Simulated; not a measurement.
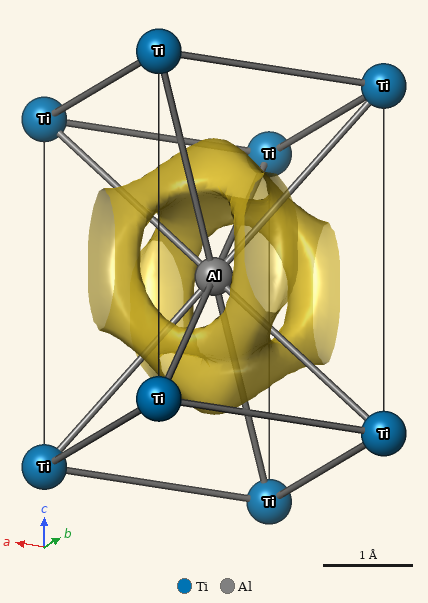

The picture shows: TiAl. Isosurface of the electron localisation function at 0.65 (yellow), seen at an oblique angle. Core shells and regions of very low density are left out. Sticks mark near contacts.

Space group P4/mmm.

Method: Kohn-Sham DFT of a periodic cell, RPBE, built-in PAW.

Core electrons are frozen (PAW), and the valence fields are smoothed inside the atomic spheres.

Identify the bonds, lone pairs and shells in this picture.

Answer. At this value the surface marks out sheets that run through the cell in two directions, counted in one cell of 2 atoms. Any copies at cell faces, edges or corners count once.

Values along some short contacts:
Ti–Ti (2.84 Å): the ELF is about 0.30 at the midpoint. Al–Al (2.84 Å): the ELF peaks at about 0.70 between the atoms.

Metal or insulator at this level of theory?

Answer. It is metallic or semimetallic at this level of theory: no gap opens.

Run time: the RPBE cell relaxation behind this (2 atoms in its input) took 3.9 s of wall time on 2 threads of Arm Neoverse V2, with a peak memory of 0.32 GiB. The host was shared, and the program was a development build.
